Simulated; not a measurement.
## Run report: ScPt, geometry relaxation (part 2 of 2)

The same run, continued: ScPt (Pm-3m, 2 atoms in the cell); DFT PBEsol, scalar-relativistic, plane waves, PAW, no spin polarisation; cutoff 420 eV, 14×14×14 k-mesh, Gaussian smearing of 0.1 eV. The structure derives from an entry of the Crystallography Open Database. It belongs to a series of runs on one base structure; here: relaxed at 90 GPa.

Geometry of the input (Å; fractional positions):
```
2.9597  0.0000  0.0000
0.0000  2.9597  0.0000
0.0000  0.0000  2.9597
Sc 0.5000  0.5000  0.5000
Pt 0.0000  0.0000  0.0000
```

## Log, continued
```
SCF iter   1: F=—  HF=-14495.619160 eV  |F-HF|=—  |Δ(HF+E_count)|=         —  Δρ=5.44e-5  dr2=1.21e-7  ethr=3.54e-9  ⟨swp⟩=3.8  Hψ=16208  notcnv=0
preconditioner: auto → none  [metal: Δε(μ)=0.013 eV  Ē_g=14.883 eV  σ=0.100 eV  W_gap=0.07  n_scr=6 (ndim 8)  ℏωp=32.1 eV  f_vac=0.000  D(μ)=1.83/eV (n_scr^D=18)]
SCF iter   2: F=—  HF=-14495.619099 eV  |F-HF|=—  |Δ(HF+E_count)|=   6.13e-5  Δρ=2.58e-5  dr2=2.56e-8  ethr=4.18e-10  ⟨swp⟩=2.7  Hψ=4025  notcnv=0
SCF iter   3: F=—  HF=-14495.619099 eV  |F-HF|=—  |Δ(HF+E_count)|=   8.29e-9  Δρ=4.11e-6  dr2=1.71e-9  ethr=8.81e-11  ⟨swp⟩=2.5  Hψ=3350  notcnv=0
SCF iter   4: F=—  HF=-14495.619099 eV  |F-HF|=—  |Δ(HF+E_count)|=  9.82e-11  Δρ=7.87e-7  dr2=5.47e-11  ethr=5.90e-12  ⟨swp⟩=2.2  Hψ=4050  notcnv=0
iter 5 did not close the SCF: its close was put off for the readings that it lacked (scf_convergence_deferred on its scf_iter line)
SCF iter   5: F=-14495.619099 eV  HF=-14495.619099 eV  |F-HF|=3.64e-12  |Δ(HF+E_count)|=  1.46e-11  Δρ=9.92e-8  dr2=1.58e-12  ethr=1.00e-12  ⟨swp⟩=1.0  Hψ=2280  notcnv=0
SCF iter   6: F=-14495.619099 eV  HF=-14495.619099 eV  |F-HF|=0.00e0  |Δ(HF+E_count)|=    0.00e0  Δρ=2.75e-8  dr2=1.27e-13  ethr=1.00e-12  ⟨swp⟩=2.0  Hψ=6074  notcnv=0
SCF 5 converged in 6 iterations: F = -14495.619099 eV  dr2 = 1.27e-13
relax step   5: F+E_penalty+E_count = -14495.61909888 eV  Δ(F+E_penalty+E_count) = +2.324e-4 eV  max|allowed force component| = 2.038e-30 eV/Å  Δτ_max = 0.0000 Å  P = +90.014 GPa  Ω = 25.427 Å³  stress off target by 1.41e-2 GPa  SCF on the basis re-selected at this cell (its energy is not comparable with the rows above)  (6 SCF iters)
```

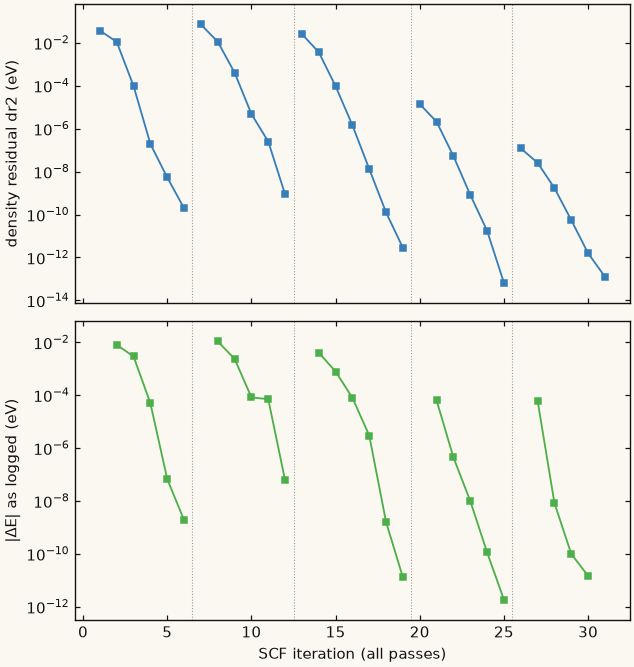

Fig. 1: Convergence of the self-consistent field: density residual dr2 and size of the energy change against the SCF iteration. The dotted lines part the SCF passes of the relaxation: geometry steps, rejected trials and re-solves on a re-selected basis. The 5 passes take 6 to 7 iterations each, 31 in all.

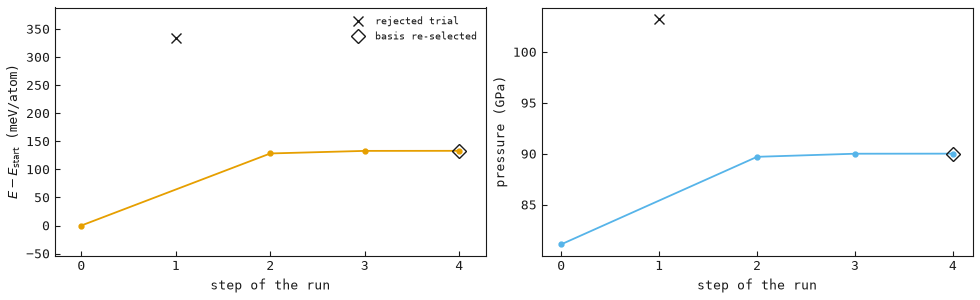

Fig. 2: Progress of the relaxation, step by step (the first geometry is step 0 here and step 1 in the log).

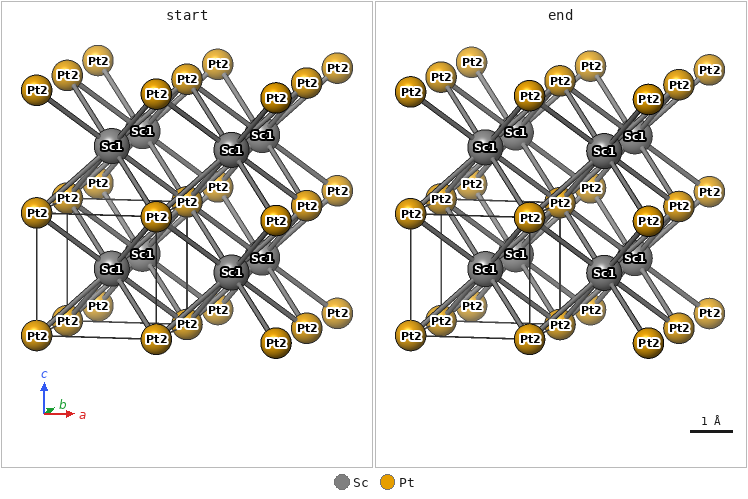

Fig. 3: Before (left) and after (right) the relaxation, at one scale (ball-and-stick view of the cell of the calculation, repeated 2 × 2 × 2, seen slightly off an axis). No atom moves by more than 0.005 Å relative to the cell. Cell: a = b = c 2.960 → 2.941 Å (−0.6 %). Volume −1.9 %. Among the contacts that change: Sc1–Pt2 2.563 → 2.547 Å. The space group stays Pm-3m (No. 221). The energy rises by 133 meV per atom in 3 geometry steps. All forces vanish by symmetry, so only the cell relaxes. Pressure: 81.11 GPa at the start and 90.01 GPa at the end. The line search rejected the trial step at point 1 (counted from 0) and went back. A last SCF at the same geometry on a re-selected plane-wave basis shifts the energy by +0.1 meV per atom. (Atoms are counted from 1 in the order of the input.)

```
basis re-selected at this cell: Δ(F+E_penalty+E_count) = +2.324e-4 eV, ΔP = +0.007 GPa vs the last step (what re-selecting the basis moved, of the pressure what is left beyond the Pulay correction that the steps carried, after the strain that the cell walked since its last selection, with what the two solves' SCF thresholds leave and, on support functions, any second-order correction that the steps lacked; it is no measure of the basis error at this ecutwfc). This SCF's stress stands 1.41e-2 GPa from its target on what of the cell is left free (relax.cell.stress_tol is 8.00e-2 GPa) and its largest allowed force component is 2.04e-30 eV/Å (relax.f_tol is 8.00e-3 eV/Å): within both
SCF converged after 6 iterations
Free energy (F): -14495.619099 eV
Harris-Foulkes:  -14495.619099 eV  (|F-HF|=0.00e0)
Internal energy: -14495.609966 eV  (E = F + TS)
E sigma→0 (E₀):  -14495.614533 eV
Entropy (-TS):   -0.009133 eV (-4.566 meV/atom)
Fermi energy:    24.857254 eV
--- Per-component energies (eV) ---
  E_band       = -131.520016
  E_kinetic    = 925.169666
  E_local      = -1943.567567  (includes V_loc(G=0)·N_el)
  E_nonlocal   = 289.214756
  E_hartree    = 727.388393
  E_xc         = -373.375792
  E_vxc        = -443.839851  (∫ρ·V_xc dr)
  E_paw        = -10251.934063  (= ΣΔE_a)
  E_vpaw       = -413.273978  (= ΣTr[D̂ρ^β])
  E_aug_tail   = 0.000159  (compensation charges beyond the density's cutoff)
  E_ewald      = -3868.921524
  E_core_change = 0.416006  (= ΣΔE_core)
  E_smearing   = -0.009133  (= −TS)
  E_closure    = -0.000000  (closes the sum)
  Σ components = -14495.619099   (vs F -14495.619099, Δ=0.00e0)
--- Forces (eV/Å), atoms counted from 1 ---
  atom   1  Sc    -0.00000000    -0.00000000     0.00000000
  atom   2  Pt    -0.00000000     0.00000000     0.00000000
  max |Σ_I F_I| component: 4.34e-30 eV/Å
--- Stress (GPa, compression-positive) ---
       90.014144      -0.000000       0.000000
       -0.000000      90.014144       0.000000
        0.000000       0.000000      90.014144
  P = ⅓ Tr σ = 90.0141 GPa (900.141 kbar)
--- Band table (eV; the first three rows and the last of 120) ---
  k-point 0: bands = ["-74.9226", "-29.1436", "-29.1436", "-29.1436", "-24.0463", "-2.6079", "-2.6079", "-2.6079", "14.9313", "16.8536", "16.8536", "20.8457", "20.8457", "20.8457", "26.6833", "26.6833", "29.7963", "29.7963", "29.7963"]
  k-point 1: bands = ["-74.9224", "-29.1526", "-29.1429", "-29.1429", "-24.0389", "-2.6505", "-2.6077", "-2.6077", "15.0674", "16.9030", "16.9636", "20.8196", "20.8196", "20.8752", "26.5399", "26.7295", "29.4313", "29.4313", "29.7246"]
  k-point 2: bands = ["-74.9217", "-29.1778", "-29.1409", "-29.1409", "-24.0182", "-2.7682", "-2.6071", "-2.6071", "15.4586", "17.0468", "17.2852", "20.7488", "20.7488", "20.9596", "26.1415", "26.8377", "28.6470", "28.6470", "29.5234"]
  k-point 119: bands = ["-74.9078", "-29.2565", "-29.2565", "-29.2565", "-23.7961", "-3.2178", "-3.2178", "-3.2178", "19.0882", "19.0882", "19.0882", "22.4438", "22.4438", "22.4438", "23.0032", "23.0032", "29.9830", "30.0291", "30.0291"]
--- Relaxed structure (4 steps of the walk, 3 accepted, 1 SCFs on fresh bases) ---
  F+E_penalty+E_count = -14495.61909888 eV   max|allowed force component| = 2.038e-30 eV/Å   (the final SCF, on the basis selected at the relaxed cell)
  cell:  # Å, volume = 25.4274 Å³
    - [2.9405871352757798, 2.5679065925163143e-34, 0.0]
    - [-6.419766481290786e-35, 2.9405871352757798, 0.0]
    - [0.0, 0.0, 2.9405871352757798]
  atoms:
    - { symbol: Sc, position: [0.5, 0.5, 0.5] }
    - { symbol: Pt, position: [-6.611826104708088e-47, 2.2347663990272095e-48, 2.4659491299610583e-48] }
```

## Trajectory as extended XYZ (Å, eV, eV/Å), 5 frames, from step=1 to step=5
```
2
Lattice="2.9597 0.0000 0.0000 0.0000 2.9597 0.0000 0.0000 0.0000 2.9597" Properties=species:S:1:pos:R:3:forces:R:3 step=1 energy=-14495.88518 pressure_GPa=81.11
Sc    1.4798    1.4798    1.4798    0.0000   0.0000   0.0000
Pt    0.0000    0.0000    0.0000    0.0000   0.0000   0.0000
2
Lattice="2.9145 0.0000 0.0000 0.0000 2.9145 0.0000 0.0000 0.0000 2.9145" Properties=species:S:1:pos:R:3:forces:R:3 step=2 energy=-14495.21565 pressure_GPa=103.26 accepted=F
Sc    1.4573    1.4573    1.4573    0.0000   0.0000   0.0000
Pt    0.0000    0.0000    0.0000    0.0000   0.0000   0.0000
2
Lattice="2.9412 0.0000 0.0000 0.0000 2.9412 0.0000 0.0000 0.0000 2.9412" Properties=species:S:1:pos:R:3:forces:R:3 step=3 energy=-14495.62847 pressure_GPa=89.70
Sc    1.4706    1.4706    1.4706    0.0000   0.0000   0.0000
Pt    0.0000    0.0000    0.0000    0.0000   0.0000   0.0000
2
Lattice="2.9406 0.0000 0.0000 0.0000 2.9406 0.0000 0.0000 0.0000 2.9406" Properties=species:S:1:pos:R:3:forces:R:3 step=4 energy=-14495.61933 pressure_GPa=90.01
Sc    1.4703    1.4703    1.4703    0.0000   0.0000   0.0000
Pt    0.0000    0.0000    0.0000    0.0000   0.0000   0.0000
2
Lattice="2.9406 0.0000 0.0000 0.0000 2.9406 0.0000 0.0000 0.0000 2.9406" Properties=species:S:1:pos:R:3:forces:R:3 step=5 energy=-14495.61910 pressure_GPa=90.01
Sc    1.4703    1.4703    1.4703    0.0000   0.0000   0.0000
Pt    0.0000    0.0000    0.0000    0.0000   0.0000   0.0000
```

Timing: the run behind this (2 atoms in its input) took 14 s of wall time on one thread of Arm Neoverse V2, with a peak memory of 0.35 GiB. Command: `dft run input.yaml --threads 1 --pin off --max-ram 2560MiB --backend cpu --events-out ev --progress --plain --runs-dir out`. The host was shared, so the time is rough. The program was a development build.
